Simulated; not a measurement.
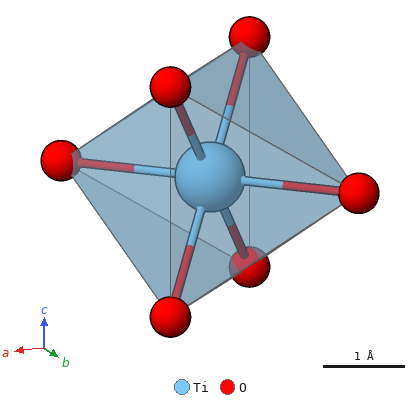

Coordination of Ti in TiO2 (P4_2/mnm). The shape measure S (0 to 100) is the computed least-squares distance from an ideal polyhedron; S = 0 means ideal. Origin: the end point of a relaxation with the program, DFT PBE, scalar-relativistic, plane waves, PAW.

**Name the coordination polyhedron and say how regular it is.**

TiO6: a slightly distorted octahedron (coordination number 6, S = 0.37; next best trigonal prism, S = 16.1).

**Does the central atom sit at the centroid of its ligands?**

Yes, to within 0.01 Å; the site symmetry is mmm.

**How long are the bonds?**

4 × Ti–O 1.96 Å and 2 × Ti–O 2.00 Å. The next neighbour, not counted, lies at 2.96 Å.

A run of the PBE cell relaxation behind this needed 29 s of wall time on one thread of Intel Xeon 6975P-C (Granite Rapids). Shared host; development build.
